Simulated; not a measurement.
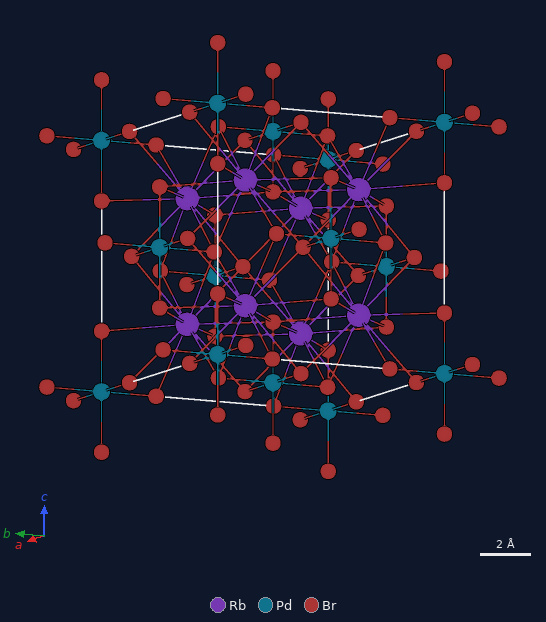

The structure (ball-and-stick view of the cell 4 times as large as that of the calculation, set on its symmetry axes, seen at an oblique angle; bonded neighbours outside the cell are drawn too).

# Band-structure calculation of Rb2PdBr6 (part 1 of 2)

- system: Rb2PdBr6 (Fm-3m, 9 atoms in the cell)
- method: DFT, r2SCAN+rVV10, plane waves, PAW, no spin polarisation

The structure derives from a Materials Project entry. The geometry comes from this level: r2scan-rvv10.

**The program's output**
```
scf.n_extra_bands = 6 over 39 filled bands (N_el = 78.0): the run solves 45 bands
Engine: dft, x86_64-unknown-linux-gnu
Pseudopotentials: kind: paw
Pseudopotential: Rb, paw, valence charge 9, recommended cutoff 500 eV (meta_gga), Rb.paw
Pseudopotential: Pd, paw, valence charge 18, recommended cutoff 500 eV (meta_gga), Pd.paw
Pseudopotential: Br, paw, valence charge 7, recommended cutoff 500 eV (meta_gga), Br.paw
Functional definition: r2SCAN+rVV10
  parameter k0 = 0.174
  parameter k1 = 0.065
  parameter a1 = 4.9479
  exchange = r2scan_x(k0 = k0, k1 = k1, a1 = a1)
  correlation = r2scan_c + rvv10(11.95, 0.0093)
Crystal: 9 atoms, lattice volume = 273.730 Å³
Basis set: ecut = 500 eV, 6879 PW (Γ), exchange–correlation on 240×240×240 points (64 copies of the dense FFT grid, shifted against one another)
Bands: 45, of which v1, the nominal top of the filled ones, is band 39 counted from 1 (38 counted from 0)
Symmetry: 48 space group operations
Space group: Fm-3m (ITA 225), of the structure as read, at distance tolerance 6.5e-5 Å
k-points: 16 of 216
Non-local potential: Rb, projectors of the file, l = 0: 3, l = 1: 2, l = 2: 2
Non-local potential: Pd, projectors of the file, l = 0: 2, l = 1: 2, l = 2: 2, l = 3: 1
Non-local potential: Br, projectors of the file, l = 0: 2, l = 1: 2, l = 2: 2
PAW form: soft (Blöchl's): semilocal exchange-correlation on the pseudo side does not see the compensation charge
rVV10 density: all electrons in the spheres
PAW frozen core: Rb, regenerated for the run's functional (the file was generated under x = pbe(κ = 0.804, μ = 0.2195149727645171), c = pbe(β = 0.06672455060314922))
PAW frozen core: Pd, regenerated for the run's functional (the file was generated under x = pbe(κ = 0.804, μ = 0.2195149727645171), c = pbe(β = 0.06672455060314922))
PAW frozen core: Br, regenerated for the run's functional (the file was generated under x = pbe(κ = 0.804, μ = 0.2195149727645171), c = pbe(β = 0.06672455060314922))
PAW one-centre angular grid: Rb, 302 points (default); XC on 160 Gauss nodes
PAW one-centre angular grid: Pd, 590 points (default); XC on 160 Gauss nodes
PAW one-centre angular grid: Br, 302 points (default); XC on 160 Gauss nodes
Initial density: superposition of atomic densities (neutral atoms: chi_scale 0, normalization atom), corrected by the library's trained network
Initial wavefunctions: pseudopotential atomic-orbital guess
Functional: x = r2scan, c = r2scan + rvv10(b = 11.95, C = 0.0093); τ floored in thin density (d = 2e-4 eV/Å³)
SCF iter   1: F=—  HF=-30296.211113 eV  |F-HF|=—  |Δ(HF+E_count)|=         —  Δρ=5.96e-3  dr2=1.11e-1  dr2_τ=9.44e-2  ethr=1.77e-3  ⟨swp⟩=11.8  Hψ=4085  notcnv=0
preconditioner: auto → Resta (q_TF=auto, 2.213 Å⁻¹)  ε∞=3.8  [insulator: Δε(μ)=0.663 eV  Ē_g=10.954 eV  σ=0.030 eV  W_gap=1.00  n_scr=58 (ndim 8)  ℏωp=18.2 eV  f_vac=0.019  D(μ)=0.00/eV (n_scr^D=0)  ε∞_Penn≈3.8]
SCF iter   2: F=—  HF=-30296.288412 eV  |F-HF|=—  |Δ(HF+E_count)|=   7.73e-2  Δρ=4.00e-3  dr2=5.24e-2  dr2_τ=8.73e-3  ethr=1.42e-4  ⟨swp⟩=4.1  Hψ=1620  notcnv=0  defer=25
SCF iter   3: F=—  HF=-30296.281986 eV  |F-HF|=—  |Δ(HF+E_count)|=   6.43e-3  Δρ=1.76e-3  dr2=3.53e-3  dr2_τ=4.66e-4  ethr=6.72e-5  ⟨swp⟩=2.9  Hψ=1101  notcnv=0  defer=25
SCF iter   4: F=—  HF=-30296.282473 eV  |F-HF|=—  |Δ(HF+E_count)|=   4.88e-4  Δρ=3.03e-4  dr2=2.73e-4  dr2_τ=2.36e-5  ethr=4.53e-6  ⟨swp⟩=2.9  Hψ=1378  notcnv=0  defer=25
SCF iter   5: F=—  HF=-30296.282510 eV  |F-HF|=—  |Δ(HF+E_count)|=   3.65e-5  Δρ=1.08e-4  dr2=5.17e-5  dr2_τ=1.59e-6  ethr=3.50e-7  ⟨swp⟩=2.2  Hψ=1319  notcnv=0  defer=25
SCF iter   6: F=—  HF=-30296.282422 eV  |F-HF|=—  |Δ(HF+E_count)|=   8.82e-5  Δρ=2.49e-5  dr2=2.71e-6  dr2_τ=1.70e-7  ethr=6.62e-8  ⟨swp⟩=3.0  Hψ=1471  notcnv=0  defer=25
SCF iter   7: F=—  HF=-30296.282422 eV  |F-HF|=—  |Δ(HF+E_count)|=   2.62e-8  Δρ=5.14e-6  dr2=1.85e-7  dr2_τ=4.33e-9  ethr=3.47e-9  ⟨swp⟩=2.6  Hψ=1316  notcnv=0  defer=25
SCF iter   8: F=-30296.282422 eV  HF=-30296.282422 eV  |F-HF|=6.95e-10  |Δ(HF+E_count)|=   8.89e-9  Δρ=1.22e-6  dr2=6.20e-9  dr2_τ=3.25e-10  ethr=1.28e-10  ⟨swp⟩=16.9  Hψ=5876  notcnv=0
SCF 1 converged in 8 iterations: F = -30296.282422 eV  dr2 = 6.20e-9
  greatest PAW one-centre occupation: 1.003 electrons in one spin orbital (limit 2), on the Pd atom at site 2 (counted from 0), in its partial waves of l = 0
NSCF: frozen V_eff on 6 k-points
SCF converged after 8 iterations
Free energy (F): -30296.282422 eV
Harris-Foulkes:  -30296.282422 eV  (|F-HF|=6.95e-10)
Internal energy: -30296.282419 eV  (E = F + TS)
E sigma→0 (E₀):  -30296.282420 eV
Entropy (-TS):   -0.000003 eV (-0.000 meV/atom)
Fermi energy:    3.601634 eV
--- Per-component energies (eV) ---
  E_band       = -701.225254
  E_kinetic    = 1699.932271
  E_local      = -6531.064916  (includes V_loc(G=0)·N_el)
  E_nonlocal   = 979.124760
  E_hartree    = 2392.426481
  E_xc         = -1899.985201
  E_vxc        = -1217.867328  (∫ρ·V_xc dr)
  E_paw        = -22661.346485  (= ΣΔE_a)
  E_vpaw       = -483.704398  (= ΣTr[D̂ρ^β])
  E_aug_tail   = 0.000071  (compensation charges beyond the density's cutoff)
  E_vtau       = 67.502893  (kinetic-family band-sum trace: ∫τ·v_τ [+ j·A + Jᵃ·Aᵃ] dr)
  E_ewald      = -4273.674295
  E_core_change = -1.695104  (= ΣΔE_core)
  E_smearing   = -0.000003  (= −TS)
  E_closure    = -0.000000  (closes the sum)
  Σ components = -30296.282422   (vs F -30296.282422, Δ=0.00e0)
--- Forces (eV/Å), atoms counted from 1 ---
  atom   1  Rb     0.00000000     0.00000000     0.00000000
  atom   2  Rb    -0.00000000     0.00000000     0.00000000
  atom   3  Pd     0.00000000     0.00000000    -0.00000000
  atom   4  Br     0.00000000     0.00000000    -0.00144178
  atom   5  Br     0.00144178     0.00000000    -0.00000000
  atom   6  Br    -0.00144178    -0.00000000     0.00000000
  atom   7  Br     0.00000000    -0.00144178    -0.00000000
  atom   8  Br    -0.00000000     0.00144178    -0.00000000
  atom   9  Br     0.00000000     0.00000000     0.00144178
  max |Σ_I F_I| component: 3.93e-17 eV/Å
--- Stress (GPa, compression-positive) ---
        0.000848      -0.000000       0.000000
       -0.000000       0.000848      -0.000000
        0.000000      -0.000000       0.000848
  P = ⅓ Tr σ = 0.0008 GPa (0.008 kbar)
--- Band table (eV; the first three rows and the last of 16) ---
  k-point 0: bands = ["-84.2038", "-49.0417", "-49.0417", "-49.0417", "-22.3604", "-22.3559", "-11.3850", "-10.6732", "-10.6732", "-10.6732", "-10.5246", "-10.5246", "-5.9905", "-5.9905", "-5.9905", "-5.9329", "-5.9329", "-5.9329", "-1.3731", "-0.9817", "-0.9817", "-0.5732", "-0.5732", "-0.5732", "0.3259", "0.3259", "0.3259", "1.9516", "1.9516", "1.9516", "2.3227", "2.3227", "2.3227", "2.9150", "2.9150", "2.9150", "3.2917", "3.2917", "3.2917", "5.0758", "5.0758", "8.7763", "9.2001", "9.7114", "9.7114"]
  k-point 1: bands = ["-84.2038", "-49.0418", "-49.0418", "-49.0418", "-22.3600", "-22.3562", "-11.3578", "-10.7171", "-10.6647", "-10.6647", "-10.5360", "-10.5360", "-5.9812", "-5.9812", "-5.9662", "-5.9310", "-5.9310", "-5.9199", "-1.2611", "-1.0317", "-1.0317", "-0.5794", "-0.5559", "-0.5559", "0.2511", "0.4709", "0.4709", "1.8888", "1.8888", "1.9007", "2.3211", "2.3211", "2.3736", "2.6705", "2.8878", "2.8878", "3.1626", "3.1626", "3.2220", "4.9732", "4.9732", "9.0563", "9.5303", "9.9387", "9.9387"]
  k-point 2: bands = ["-84.2038", "-49.0418", "-49.0418", "-49.0418", "-22.3591", "-22.3569", "-11.2894", "-10.8183", "-10.6410", "-10.6410", "-10.5656", "-10.5656", "-5.9598", "-5.9598", "-5.9300", "-5.9300", "-5.9169", "-5.8944", "-1.1151", "-1.1151", "-1.0157", "-0.5512", "-0.5163", "-0.5163", "0.0809", "0.7769", "0.7769", "1.7326", "1.7801", "1.7801", "2.2495", "2.3106", "2.3106", "2.5110", "2.7866", "2.7866", "2.8977", "2.8977", "3.0476", "4.8067", "4.8067", "9.7161", "10.2962", "10.4849", "10.4913"]
  k-point 15: bands = ["-84.2038", "-49.0418", "-49.0418", "-49.0418", "-22.3583", "-22.3576", "-11.2029", "-10.8278", "-10.6980", "-10.6955", "-10.6103", "-10.5381", "-5.9200", "-5.9176", "-5.9124", "-5.9101", "-5.9041", "-5.8878", "-1.3842", "-1.0746", "-0.6363", "-0.5257", "-0.5048", "-0.4377", "0.6288", "0.6302", "0.8184", "1.6407", "1.7178", "1.9105", "1.9113", "1.9820", "2.2490", "2.4478", "2.5200", "2.6183", "2.6426", "2.7266", "3.0882", "4.1419", "4.8927", "11.0524", "11.1322", "11.4458", "11.6660"]
```

**File bands.tsv**
```
# k_distance	band_0	band_1	band_2	band_3	band_4	band_5	band_6	band_7	band_8	band_9	band_10	band_11	band_12	band_13	band_14	band_15	band_16	band_17	band_18	band_19	band_20	band_21	band_22	band_23	band_24	band_25	band_26	band_27	band_28	band_29	band_30	band_31	band_32	band_33	band_34	band_35	band_36	band_37	band_38	band_39	band_40	band_41	band_42	band_43	band_44
# fermi_ev = 3.601634
# lock_threshold_ev = 1e-6
# [0, 0, 0] at k_distance = 0.000000
# [0.5, 0, 0.5] at k_distance = 0.609610
# [0.625, 0.25, 0.625] at k_distance = 0.825140
# [0.375, 0.375, 0.75] at k_distance = 1.198448
# [0.5, 0.5, 0.5] at k_distance = 1.571757
# [0.5, 0.25, 0.75] at k_distance = 2.002816
# levels_relative_to = fermi_ev
# free_energy_ev = -30296.282422
# largest_residual_norms_ev = 3.046e-4 5.006e-4 5.299e-4 5.205e-4 7.849e-4 7.101e-4 1.376e-3 1.801e-3 2.049e-3 2.234e-3 2.153e-3 2.377e-3 1.416e-3 2.000e-3 1.586e-3 1.623e-3 1.882e-3 1.818e-3 1.354e-3 1.248e-3 1.458e-3 2.060e-3 5.959e-4 1.062e-3 1.221e-3 1.205e-3 1.343e-3 1.200e-3 1.238e-3 1.315e-3 1.376e-3 1.300e-3 1.585e-3 1.464e-3 1.631e-3 1.803e-3 1.627e-3 1.773e-3 1.119e-3 1.825e-3 1.585e-3 1.127e-3 9.613e-4 1.288e-3 1.762e-3
0.000000	-87.805461	-52.643381	-52.643381	-52.643381	-25.962002	-25.957554	-14.986613	-14.274785	-14.274785	-14.274785	-14.126273	-14.126273	-9.592177	-9.592177	-9.592177	-9.534549	-9.534549	-9.534549	-4.974756	-4.583341	-4.583341	-4.174814	-4.174814	-4.174814	-3.275744	-3.275744	-3.275744	-1.650037	-1.650037	-1.650037	-1.278972	-1.278972	-1.278972	-0.686587	-0.686587	-0.686587	-0.309928	-0.309928	-0.309928	1.474135	1.474135	5.174667	5.598469	6.109796	6.109796
0.609610	-87.805463	-52.643410	-52.643410	-52.643403	-25.960311	-25.958838	-14.816149	-14.351628	-14.300922	-14.300922	-14.295875	-14.117294	-9.522624	-9.522624	-9.517859	-9.517859	-9.501852	-9.477921	-5.059532	-4.585497	-4.302444	-4.096550	-4.039564	-4.039564	-3.047690	-3.047690	-2.658935	-2.006120	-1.854379	-1.670213	-1.670213	-1.586425	-1.356945	-1.356945	-0.958513	-0.958513	-0.953367	-0.953367	-0.337883	0.263147	1.457504	7.255932	7.262228	7.725236	7.946223
0.825140	-87.805462	-52.643405	-52.643401	-52.643397	-25.959884	-25.959274	-14.807302	-14.441198	-14.296661	-14.276424	-14.217451	-14.140771	-9.528591	-9.523686	-9.510110	-9.507991	-9.506297	-9.491878	-4.971673	-4.674941	-4.262961	-4.130282	-4.093782	-4.058170	-3.131128	-2.800171	-2.798894	-1.954392	-1.882971	-1.746300	-1.675887	-1.628221	-1.208065	-1.186451	-1.143835	-0.928791	-0.910721	-0.908879	-0.530651	0.580757	1.287054	7.390166	7.458705	7.654247	8.070056
1.198448	-87.805462	-52.643405	-52.643401	-52.643397	-25.959884	-25.959274	-14.807302	-14.441198	-14.296661	-14.276424	-14.217451	-14.140771	-9.528591	-9.523686	-9.510110	-9.507991	-9.506297	-9.491878	-4.971673	-4.674941	-4.262961	-4.130282	-4.093782	-4.058170	-3.131128	-2.800171	-2.798894	-1.954392	-1.882971	-1.746300	-1.675887	-1.628221	-1.208065	-1.186451	-1.143835	-0.928791	-0.910721	-0.908879	-0.530651	0.580757	1.287054	7.390166	7.458705	7.654247	8.070056
1.571757	-87.805463	-52.643402	-52.643402	-52.643400	-25.959629	-25.959623	-14.843578	-14.483600	-14.214467	-14.214467	-14.198242	-14.198242	-9.544265	-9.544265	-9.537466	-9.537466	-9.489099	-9.488139	-4.752624	-4.752624	-4.504113	-4.095997	-4.095997	-4.058496	-3.646336	-2.655690	-2.655690	-2.032327	-1.844491	-1.844491	-1.496651	-1.320897	-1.320897	-0.978434	-0.978434	-0.968600	-0.756912	-0.756912	-0.694226	1.137202	1.137202	6.701064	6.874671	7.399903	7.426864
2.002816	-87.805462	-52.643389	-52.643389	-52.643383	-25.959574	-25.959574	-14.800386	-14.445490	-14.298356	-14.298356	-14.176957	-14.162627	-9.520478	-9.520478	-9.511130	-9.508604	-9.500814	-9.500510	-4.948682	-4.719730	-4.172558	-4.172558	-4.135736	-4.039254	-2.946818	-2.885994	-2.885994	-1.919785	-1.919785	-1.701281	-1.701281	-1.593111	-1.351166	-1.222393	-1.011851	-1.011851	-0.960906	-0.699747	-0.699747	0.653802	1.207813	7.531945	7.834098	7.834098	7.908918
```

Timing: the r2SCAN+rVV10 single point behind this (9 atoms in its input) took 39 s of wall time on 4 threads of Intel Xeon at 2.5 GHz (Skylake/Cascade Lake), with a peak memory of 1.7 GiB. Launch command: `dft run input.yaml --threads 4 --pin off --max-ram 4608MiB --backend cpu --events-out ev --progress --plain --runs-dir out`. The host was shared, and the program was a development build.
